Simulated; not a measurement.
# ZrRu2: a trial structure relaxed

Where does ZrRu2 go from the start given, structure listed in a database for this formula (P6_3/mmc, No. 194)?

Method: DFT PBE, scalar-relativistic, plane waves, PAW.

**1. The structure to begin with**

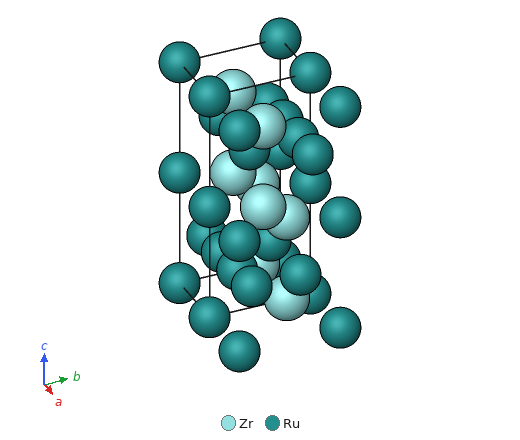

The starting structure, seen slightly off an axis (zirconium light teal, ruthenium teal). 2×1×1 cells are drawn. Atoms on the faces are drawn again on the opposite ones.

Structure file:

```xyz
12
Lattice="5.1456 0.0000 0.0000 -2.5728 4.4562 0.0000 0.0000 0.0000 8.5767" Properties=species:S:1:pos:R:3 pbc="T T T"
Zr    2.5728    1.4854    7.9967
Zr    0.0000    2.9708    0.5800
Zr    0.0000    2.9708    3.7083
Zr    2.5728    1.4854    4.8684
Ru    0.0000    1.5318    6.4325
Ru   -1.2462    3.6903    6.4325
Ru    1.3266    0.7659    2.1442
Ru    2.5728    2.9244    2.1442
Ru    0.0000    0.0000    0.0000
Ru    1.2462    3.6903    6.4325
Ru    3.8190    0.7659    2.1442
Ru    0.0000    0.0000    4.2884
```

**2. Probe: one point at the start**

The input, input.yaml:

```yaml
crystal:
  lattice:
    - [5.1456016511, 0.0, 0.0]
    - [-2.5728008255, 4.4562217476, 0.0]
    - [0.0, 0.0, 8.57672559]
  atoms:
    - { symbol: Zr, position: [0.66666667, 0.33333333, 0.93237223] }
    - { symbol: Zr, position: [0.33333333, 0.66666667, 0.06762777] }
    - { symbol: Zr, position: [0.33333333, 0.66666667, 0.43237223] }
    - { symbol: Zr, position: [0.66666667, 0.33333333, 0.56762777] }
    - { symbol: Ru, position: [0.17187379, 0.34374758, 0.75] }
    - { symbol: Ru, position: [0.17187379, 0.82812621, 0.75] }
    - { symbol: Ru, position: [0.34374758, 0.17187379, 0.25] }
    - { symbol: Ru, position: [0.82812621, 0.65625242, 0.25] }
    - { symbol: Ru, position: [0.0, 0.0, 0.0] }
    - { symbol: Ru, position: [0.65625242, 0.82812621, 0.75] }
    - { symbol: Ru, position: [0.82812621, 0.17187379, 0.25] }
    - { symbol: Ru, position: [0.0, 0.0, 0.5] }
basis:
  ecutwfc: 420
kpoints:
  mp_grid: { grid: [6, 6, 2] }
hamiltonian:
  xc: pbe
scf:
  occupations: { method: gaussian, width: 0.1 }
  lower_state_search: "off"
output:
  forces: true
  stress: true
  eigenvalues: true
```

Run with:

```
$ dft run input.yaml --threads 1 --pin off --max-ram 2560MiB --backend cpu --events-out ev --progress --plain --runs-dir out
```

The log of the run, shortened:

```text
[...]
SCF converged after 7 iterations
Free energy (F): -63769.401053 eV
[...]
E sigma→0 (E₀):  -63769.363924 eV
Entropy (-TS):   -0.074258 eV (-6.188 meV/atom)
Fermi energy:    19.590717 eV
[...]
--- Forces (eV/Å), atoms counted from 1 ---
  atom   1  Zr    -0.00000000    -0.00000000     0.01311453
  atom   2  Zr     0.00000000     0.00000000    -0.01311453
  atom   3  Zr     0.00000000     0.00000000     0.01311453
  atom   4  Zr    -0.00000000    -0.00000000    -0.01311453
  atom   5  Ru    -0.00000000    -0.13983727     0.00000000
  atom   6  Ru    -0.12110263     0.06991864     0.00000000
  atom   7  Ru    -0.12110263    -0.06991864    -0.00000000
  atom   8  Ru     0.00000000     0.13983727    -0.00000000
[...]
--- Stress (GPa, compression-positive) ---
        3.229353      -0.000000      -0.000000
       -0.000000       3.229353      -0.000000
       -0.000000      -0.000000       1.117896
  P = ⅓ Tr σ = 2.5255 GPa (25.255 kbar)
--- Band table (eV; the first three rows and the last of 14) ---
[...]
```

It took 13 s on 1 thread of Arm Neoverse V2, shared host; peak memory 0.57 GiB.

The probe gives pressure 2.5 GPa, largest force 0.14 eV/Å, gap on this mesh none (metal). The gap decides the next run's mesh: 12×12×6 points.

**3. Relaxing cell and atoms**

Changes to input.yaml since step 2:

```diff
@@ -21,3 +21,3 @@
 kpoints:
-  mp_grid: { grid: [6, 6, 2] }
+  mp_grid: { grid: [12, 12, 6] }
 hamiltonian:
@@ -26,3 +26,2 @@
   occupations: { method: gaussian, width: 0.1 }
-  lower_state_search: "off"
 output:
@@ -31 +30,6 @@
   eigenvalues: true
+relax:
+  adjacent_minimum: "off"
+  f_tol: 0.01
+  max_steps: 80
+  cell: { stress_tol: 0.05 }
```

Run with:

```
$ dft run input.yaml --threads 1 --pin off --max-ram 2560MiB --backend cpu --events-out ev --progress --plain --runs-dir out
```

The log of the run:

```text
Warning: RAYON_NUM_THREADS=1 ignored (pool sized by the plan → 1); use --threads N
Engine: dft, aarch64-unknown-linux-gnu
Pseudopotentials: kind: paw
Pseudopotential: Zr, paw, valence charge 12, recommended cutoff 420 eV (normal), Zr.paw
Pseudopotential: Ru, paw, valence charge 16, recommended cutoff 420 eV (normal), Ru.paw
Functional definition: PBE
  parameter kappa = 0.804
  parameter beta = 0.06672455060314922
  exchange = pbe_x(kappa = kappa, mu = beta*pi^2/3)
  correlation = pbe_c(beta = beta)
Crystal: 12 atoms, lattice volume = 196.664 Å³
Basis set: ecut = 420 eV, 3851 PW (Γ), exchange–correlation on 72×72×120 points (8 copies of the dense FFT grid, shifted against one another)
Bands: 106, of which v1, the nominal top of the filled ones, is band 88 counted from 1 (87 counted from 0)
Symmetry: 24 space group operations
Space group: P63/mmc (ITA 194), of the structure as read, at distance tolerance 5.8e-5 Å
k-points: 76 of 864
Non-local potential: Zr, projectors of the file, l = 0: 3, l = 1: 2, l = 2: 2, l = 3: 2
Non-local potential: Ru, projectors of the file, l = 0: 3, l = 1: 2, l = 2: 2, l = 3: 1
PAW form: soft (Blöchl's): semilocal exchange-correlation on the pseudo side does not see the compensation charge
PAW one-centre angular grid: Zr, 590 points (default); XC on 64 Gauss nodes
PAW one-centre angular grid: Ru, 590 points (default); XC on 64 Gauss nodes
Initial density: superposition of atomic densities (neutral atoms: chi_scale 0, normalization atom), corrected by the library's trained network
Initial wavefunctions: pseudopotential atomic-orbital guess
Functional: x = pbe(κ = 0.804, μ = 0.2195149727645171), c = pbe(β = 0.06672455060314922)
SCF iter   1: F=—  HF=-63769.370090 eV  |F-HF|=—  |Δ(HF+E_count)|=         —  Δρ=9.67e-3  dr2=3.08e-1  ethr=1.77e-3  ⟨swp⟩=4.5  Hψ=23847  notcnv=0
preconditioner: auto → Kerker (q_TF=auto, 2.678 Å⁻¹)  [metal: Δε(μ)=0.003 eV  Ē_g=4.276 eV  σ=0.100 eV  W_gap=0.01  n_scr=66 (ndim 8)  ℏωp=23.7 eV  f_vac=0.000  D(μ)=12.32/eV (n_scr^D=134)]
SCF iter   2: F=—  HF=-63769.354785 eV  |F-HF|=—  |Δ(HF+E_count)|=   1.53e-2  Δρ=4.82e-3  dr2=8.60e-2  ethr=1.75e-4  ⟨swp⟩=1.0  Hψ=9272  notcnv=0
SCF iter   3: F=—  HF=-63769.345327 eV  |F-HF|=—  |Δ(HF+E_count)|=   9.46e-3  Δρ=7.45e-4  dr2=2.35e-3  ethr=4.89e-5  ⟨swp⟩=2.0  Hψ=8767  notcnv=0
SCF iter   4: F=—  HF=-63769.344756 eV  |F-HF|=—  |Δ(HF+E_count)|=   5.71e-4  Δρ=1.65e-4  dr2=6.94e-5  ethr=1.34e-6  ⟨swp⟩=2.0  Hψ=12216  notcnv=0
SCF iter   5: F=—  HF=-63769.344570 eV  |F-HF|=—  |Δ(HF+E_count)|=   1.86e-4  Δρ=4.84e-5  dr2=6.67e-6  ethr=3.94e-8  ⟨swp⟩=2.0  Hψ=13867  notcnv=0
SCF iter   6: F=—  HF=-63769.344569 eV  |F-HF|=—  |Δ(HF+E_count)|=   9.32e-7  Δρ=1.57e-5  dr2=6.04e-7  ethr=3.79e-9  ⟨swp⟩=2.0  Hψ=10272  notcnv=0
SCF iter   7: F=-63769.344569 eV  HF=-63769.344569 eV  |F-HF|=1.72e-8  |Δ(HF+E_count)|=   8.44e-8  Δρ=4.00e-6  dr2=3.25e-8  ethr=5.68e-11  ⟨swp⟩=8.0  Hψ=29718  notcnv=0
SCF 1 converged in 7 iterations: F = -63769.344569 eV  dr2 = 3.25e-8
relax step   1: F+E_penalty+E_count = -63769.34456881 eV  Δ(F+E_penalty+E_count) = +0.000e0 eV  max|allowed force component| = 1.058e-1 eV/Å  Δτ_max = 0.0000 Å  P = +2.619 GPa  Ω = 196.664 Å³  (7 SCF iters, dr2 threshold 1.00e-7 eV, accepted)
[... 13 lines left out ...]
relax step   2: F+E_penalty+E_count = -63769.31888047 eV  Δ(F+E_penalty+E_count) = +2.569e-2 eV  max|allowed force component| = 5.788e-2 eV/Å  Δτ_max = 0.0081 Å  P = -3.806 GPa  Ω = 202.562 Å³  energy of the carried Pulay correction = -2.057e-3 eV  (6 SCF iters, dr2 threshold 1.20e-6 eV, rejected (line search))
[... 15 lines left out ...]
relax step   3: F+E_penalty+E_count = -63769.36423732 eV  Δ(F+E_penalty+E_count) = -1.967e-2 eV  max|allowed force component| = 5.005e-2 eV/Å  Δτ_max = 0.0030 Å  P = -0.121 GPa  Ω = 199.049 Å³  energy of the carried Pulay correction = -8.393e-4 eV  (9 SCF iters, accepted)
[... 12 lines left out ...]
relax step   4: F+E_penalty+E_count = -63769.36455702 eV  Δ(F+E_penalty+E_count) = -3.197e-4 eV  max|allowed force component| = 3.415e-2 eV/Å  Δτ_max = 0.0019 Å  P = -0.039 GPa  Ω = 198.965 Å³  energy of the carried Pulay correction = -8.098e-4 eV  (6 SCF iters, dr2 threshold 1.67e-7 eV, accepted)
[... 12 lines left out ...]
relax step   5: F+E_penalty+E_count = -63769.36474159 eV  Δ(F+E_penalty+E_count) = -1.846e-4 eV  max|allowed force component| = 2.146e-3 eV/Å  Δτ_max = 0.0011 Å  P = +0.000 GPa  Ω = 198.921 Å³  energy of the carried Pulay correction = -7.946e-4 eV  (6 SCF iters, dr2 threshold 7.29e-8 eV, accepted)
[... 16 lines left out ...]
relax step   6: F+E_penalty+E_count = -63769.36551669 eV  Δ(F+E_penalty+E_count) = -7.751e-4 eV  max|allowed force component| = 2.116e-3 eV/Å  Δτ_max = 0.0000 Å  P = -0.005 GPa  Ω = 198.921 Å³  stress off target by 4.63e-3 GPa  SCF on the basis re-selected at this cell (its energy is not comparable with the rows above)  (8 SCF iters)
basis re-selected at this cell: Δ(F+E_penalty+E_count) = -7.751e-4 eV, ΔP = -0.005 GPa vs the last step (what re-selecting the basis moved, of the pressure what is left beyond the Pulay correction that the steps carried, after the strain that the cell walked since its last selection, with what the two solves' SCF thresholds leave and, on support functions, any second-order correction that the steps lacked; it is no measure of the basis error at this ecutwfc). This SCF's stress stands 4.63e-3 GPa from its target on what of the cell is left free (relax.cell.stress_tol is 5.00e-2 GPa) and its largest allowed force component is 2.12e-3 eV/Å (relax.f_tol is 1.00e-2 eV/Å): within both
SCF converged after 8 iterations
Free energy (F): -63769.365517 eV
Harris-Foulkes:  -63769.365517 eV  (|F-HF|=0.00e0)
Internal energy: -63769.299519 eV  (E = F + TS)
E sigma→0 (E₀):  -63769.332518 eV
Entropy (-TS):   -0.065997 eV (-5.500 meV/atom)
Fermi energy:    19.301535 eV
--- Per-component energies (eV) ---
  E_band       = -1067.604884
  E_kinetic    = 5445.786080
  E_local      = -14852.541466  (includes V_loc(G=0)·N_el)
  E_nonlocal   = 3061.718806
  E_hartree    = 5026.307383
  E_xc         = -2172.769804
  E_vxc        = -2679.566038  (∫ρ·V_xc dr)
  E_paw        = -39501.677176  (= ΣΔE_a)
  E_vpaw       = -2095.615691  (= ΣTr[D̂ρ^β])
  E_aug_tail   = -0.001343  (compensation charges beyond the density's cutoff)
  E_ewald      = -20776.122000
  E_smearing   = -0.065997  (= −TS)
  E_closure    = 0.000000  (closes the sum)
  Σ components = -63769.365517   (vs F -63769.365517, Δ=0.00e0)
--- Forces (eV/Å), atoms counted from 1 ---
  atom   1  Zr     0.00000000     0.00000000    -0.00076915
  atom   2  Zr    -0.00000000    -0.00000000     0.00076915
  atom   3  Zr    -0.00000000    -0.00000000    -0.00076915
  atom   4  Zr    -0.00000000     0.00000000     0.00076915
  atom   5  Ru    -0.00000000    -0.00211557     0.00000000
  atom   6  Ru    -0.00183214     0.00105779     0.00000000
  atom   7  Ru    -0.00183214    -0.00105779    -0.00000000
  atom   8  Ru     0.00000000     0.00211557    -0.00000000
  atom   9  Ru    -0.00000000     0.00000000     0.00000000
  atom  10  Ru     0.00183214     0.00105779     0.00000000
  atom  11  Ru     0.00183214    -0.00105779    -0.00000000
  atom  12  Ru    -0.00000000     0.00000000     0.00000000
  max |Σ_I F_I| component: 8.89e-18 eV/Å
--- Stress (GPa, compression-positive) ---
       -0.004632      -0.000000      -0.000000
       -0.000000      -0.004632      -0.000000
       -0.000000      -0.000000      -0.004529
  P = ⅓ Tr σ = -0.0046 GPa (-0.046 kbar)
--- Band table (eV; the first three rows and the last of 76) ---
  k-point 0: bands = ["-53.4716", "-53.4564", "-53.3098", "-53.3098", "-53.3098", "-53.3098", "-53.2240", "-53.2083", "-29.6064", "-29.5791", "-29.5359", "-29.5061", "-24.2024", "-24.1113", "-23.7165", "-23.6175", "-23.6175", "-23.5986", "-23.5986", "-23.4401", "-23.4401", "-23.4134", "-23.2802", "-23.2802", "-23.2256", "-23.1827", "-23.1827", "-23.0241", "-23.0240", "-23.0161", "-23.0159", "-23.0159", "-22.9976", "-22.9976", "-22.9741", "-22.9741", "-7.7855", "-7.7655", "-7.7487", "-7.7487", "-7.7251", "-7.7251", "-7.4795", "-7.4597", "-7.4597", "-7.4495", "-7.4314", "-7.4314", "12.2550", "13.3905", "13.4680", "13.9738", "14.5377", "14.5377", "14.6409", "14.9026", "14.9230", "14.9230", "14.9773", "15.3247", "15.3247", "15.4380", "15.7139", "15.7139", "15.9953", "15.9953", "16.3061", "16.6099", "16.6099", "16.7201", "16.7201", "17.5342", "17.5342", "17.7637", "18.5516", "18.5516", "18.6923", "18.6994", "18.6994", "18.7940", "18.7940", "18.9752", "18.9752", "19.0039", "19.0039", "19.0568", "19.1780", "19.3043", "19.3043", "19.3358", "19.4833", "19.5309", "19.5309", "19.8459", "19.8459", "20.5618", "20.6887", "20.6887", "21.1253", "21.1253", "21.6335", "21.6335", "21.9939", "21.9953", "22.0630", "22.0630"]
[... 3 lines left out ...]
--- Relaxed structure (5 steps of the walk, 4 accepted, 1 SCFs on fresh bases) ---
  F+E_penalty+E_count = -63769.36551669 eV   max|allowed force component| = 2.116e-3 eV/Å   (the final SCF, on the basis selected at the relaxed cell)
  cell:  # Å, volume = 198.9210 Å³
    - [5.172054026905482, -2.90159512054106e-11, 3.365183351386834e-30]
    - [-2.5860270134276124, 4.47913017706026, -5.1933142628587e-19]
    - [1.56224760165565e-33, -9.995380359825687e-19, 8.586652810552348]
  atoms:
    - { symbol: Zr, position: [0.6666666666666666, 0.33333333333333337, 0.9329661084644197] }
    - { symbol: Zr, position: [0.3333333333333333, 0.6666666666666666, 0.0670338915355803] }
    - { symbol: Zr, position: [0.3333333333333333, 0.6666666666666666, 0.4329661084644197] }
    - { symbol: Zr, position: [0.6666666666666666, 0.33333333333333337, 0.5670338915355803] }
    - { symbol: Ru, position: [0.1715621338958337, 0.34312426779166744, 0.7499999999999999] }
    - { symbol: Ru, position: [0.1715621338958336, 0.8284378661041664, 0.7499999999999999] }
    - { symbol: Ru, position: [0.3431242677916673, 0.1715621338958337, 0.24999999999999997] }
    - { symbol: Ru, position: [0.8284378661041664, 0.6568757322083326, 0.24999999999999997] }
    - { symbol: Ru, position: [-1.9622618970241745e-20, -1.1151285188933338e-20, 1.2641213259167644e-20] }
    - { symbol: Ru, position: [0.6568757322083326, 0.8284378661041664, 0.7499999999999999] }
    - { symbol: Ru, position: [0.8284378661041664, 0.17156213389583366, 0.24999999999999997] }
    - { symbol: Ru, position: [-1.9622618970241745e-20, -1.1151285188933358e-20, 0.49999999999999994] }
```

It took 10 min on 1 thread of Arm Neoverse V2, shared host; peak memory 1.2 GiB.

Step by step:

```csv
step,E - E(step 1) (eV/cell),largest force component (eV/Å),pressure (GPa),volume (Å³)
1,0.0000,0.1058,2.62,196.66
2,0.0257,0.0579,-3.81,202.56
3,-0.0197,0.0500,-0.12,199.05
4,-0.0200,0.0341,-0.04,198.96
5,-0.0202,0.0021,0.00,198.92
6,-0.0209,0.0021,0.00,198.92
```

Step 1 is the start. Step 6 repeats the geometry before it on a plane-wave basis chosen anew for that cell, so its energy need not be comparable with the rows above. Step 2 was tried and not accepted.

|  | before | after | change |
| --- | --- | --- | --- |
| a (Å) | 5.146 | 5.172 | +0.5 % |
| b (Å) | 5.146 | 5.172 | +0.5 % |
| c (Å) | 8.577 | 8.587 | +0.1 % |
| volume (Å³/atom) | 16.39 | 16.58 | +1.1 % |
| shortest distance (Å) | 2.492 | 2.510 | +0.7 % |
| space group (0.01 Å) | P6_3/mmc | P6_3/mmc | same |

The run keeps the 24 symmetry operations of the start, so it could not have lowered the symmetry.

**4. A run with other settings**

The input, input.yaml:

```yaml
crystal:
  lattice:
    - [5.1720540269, 0.0, 0.0]
    - [-2.5860270134, 4.4791301771, 0.0]
    - [0.0, 0.0, 8.5866528106]
  atoms:
    - { symbol: Zr, position: [0.6666666667, 0.3333333333, 0.9329661085] }
    - { symbol: Zr, position: [0.3333333333, 0.6666666667, 0.0670338915] }
    - { symbol: Zr, position: [0.3333333333, 0.6666666667, 0.4329661085] }
    - { symbol: Zr, position: [0.6666666667, 0.3333333333, 0.5670338915] }
    - { symbol: Ru, position: [0.1715621339, 0.3431242678, 0.75] }
    - { symbol: Ru, position: [0.1715621339, 0.8284378661, 0.75] }
    - { symbol: Ru, position: [0.3431242678, 0.1715621339, 0.25] }
    - { symbol: Ru, position: [0.8284378661, 0.6568757322, 0.25] }
    - { symbol: Ru, position: [0.0, 0.0, 0.0] }
    - { symbol: Ru, position: [0.6568757322, 0.8284378661, 0.75] }
    - { symbol: Ru, position: [0.8284378661, 0.1715621339, 0.25] }
    - { symbol: Ru, position: [0.0, 0.0, 0.5] }
basis:
  ecutwfc: 420
  ecutrho_ratio: 6
kpoints:
  mp_grid: { grid: [12, 12, 6] }
hamiltonian:
  xc: pbe
scf:
  occupations: { method: gaussian, width: 0.1 }
output:
  forces: true
  eigenvalues: true
  stress: true
total_charge: -1
```

Run with:

```
$ dft run input.yaml --threads 1 --pin off --max-ram 2560MiB --backend cpu --events-out ev --progress --plain --runs-dir out
```

The log of the run, shortened:

```text
Warning: RAYON_NUM_THREADS=1 ignored (pool sized by the plan → 1); use --threads N
[...]
[... 4 set-up lines as earlier in the session ...]
[...]
Crystal: 12 atoms, lattice volume = 198.921 Å³
Basis set: ecut = 420 eV, 3887 PW (Γ), exchange–correlation on 90×90×144 points (8 copies of the dense FFT grid, shifted against one another)
Bands: 107, of which v1, the nominal top of the filled ones, is band 89 counted from 1 (88 counted from 0)
[... 2 set-up lines as earlier in the session ...]
k-points: 76 of 864
[...]
SCF iter   1: F=—  HF=-63750.741947 eV  |F-HF|=—  |Δ(HF+E_count)|=         —  Δρ=4.17e-2  dr2=7.32e0  ethr=1.77e-3  ⟨swp⟩=4.8  Hψ=24137  notcnv=0
[...]
SCF converged after 8 iterations
Free energy (F): -63750.023181 eV
[...]
E sigma→0 (E₀):  -63749.989201 eV
Entropy (-TS):   -0.067959 eV (-5.663 meV/atom)
Fermi energy:    19.382956 eV
[...]
--- Forces (eV/Å), atoms counted from 1 ---
  atom   1  Zr     0.00000000    -0.00000000    -0.05949607
  atom   2  Zr    -0.00000000     0.00000000     0.05949607
  atom   3  Zr    -0.00000000     0.00000000    -0.05949607
  atom   4  Zr     0.00000000    -0.00000000     0.05949607
  atom   5  Ru    -0.00000000    -0.06372682     0.00000000
  atom   6  Ru    -0.05518904     0.03186341     0.00000000
  atom   7  Ru    -0.05518904    -0.03186341     0.00000000
  atom   8  Ru     0.00000000     0.06372682     0.00000000
[...]
--- Stress (GPa, compression-positive) ---
       -3.039533      -0.000000       0.000000
       -0.000000      -3.039533       0.000000
        0.000000       0.000000      -4.144396
  P = ⅓ Tr σ = -3.4078 GPa (-34.078 kbar)
--- Band table (eV; the first three rows and the last of 76) ---
[...]
```

Run time: 74 s. Hardware: 1 thread of Arm Neoverse V2, shared host; peak memory 1.3 GiB.

**5. Checking the result**

The program finished normally. Convergence says nothing about whether the input makes sense.

In the input, total_charge is -1. The typed charge changes the electron count, so this is no longer the system that was meant.

The way back: delete total_charge (the default then holds).

| run | ending | energy change | pressure (GPa) | gap (eV) | force (eV/Å) | cycles | time |
| --- | --- | --- | --- | --- | --- | --- | --- |
| step 3 | converged | - | 0.0 | 0.00 | 0.00 | - | 10 min |
| altered | converged | not comparable | -3.4 | 0.00 | 0.06 | 8 | 74 s |

After a change of charge the difference of the totals has no physical meaning; the pressure goes from 0.0 to -3.4 GPa and the largest force goes from 0.00 to 0.06 eV/Å. The numerical grids changed too.

**6. Results**

Formation energies count from the elements, computed with the same settings in runs not shown here.

| quantity | value |
| --- | --- |
| cell | a = 5.172 Å, b = 5.172 Å, c = 8.587 Å, α = 90.00°, β = 90.00°, γ = 120.00° |
| space group | P6_3/mmc (No. 194) |
| volume | 16.58 Å³/atom |
| gap on the mesh | none (metal) |
| formation energy from the elements | -0.373 eV/atom |

The space group stayed P6_3/mmc, and from the first guess the volume went from 16.39 to 16.58 Å³/atom. With -0.37 eV/atom it lies under the elements, which doesn't yet make it stable against other compounds of them.
